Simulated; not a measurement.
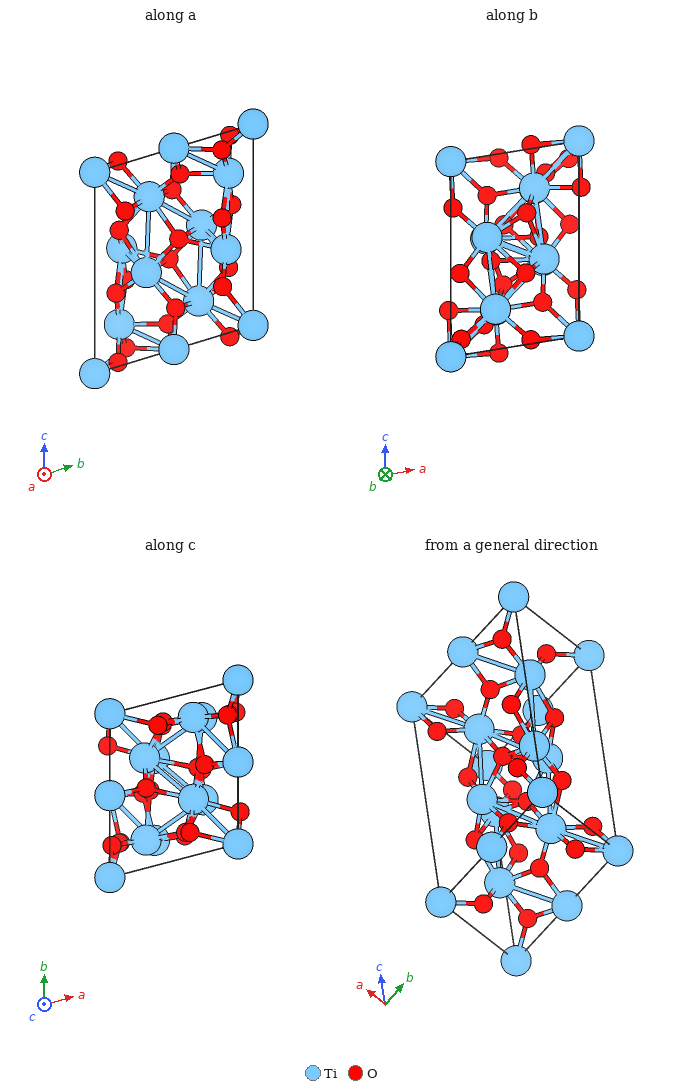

Crystal structure, ball-and-stick style, seen along the a axis, along the b axis, along the c axis and from a general direction. The edges of the conventional unit cell are marked.

A stick is drawn for O–Ti up to 2.41 Å, Ti–Ti up to 3.15 Å (cut-off distances).

What is the chemical formula?

Ti$_{5}$O$_{9}$. The cell holds 10 Ti, 18 O, counting shared atoms by their share.

What kind of lattice is this?

Primitive triclinic.

The model was built from a structure listed in the Materials Project. Earlier steps of the study may have refined or changed the cell and positions. A calculation with the program used it as input.

Run time: the PBE single point behind this (28 atoms in its input) needed 43 s of wall time on 8 threads of Arm Neoverse V1, with a peak memory of 2.7 GiB. The host was shared, so the time is rough. The program was a development build.
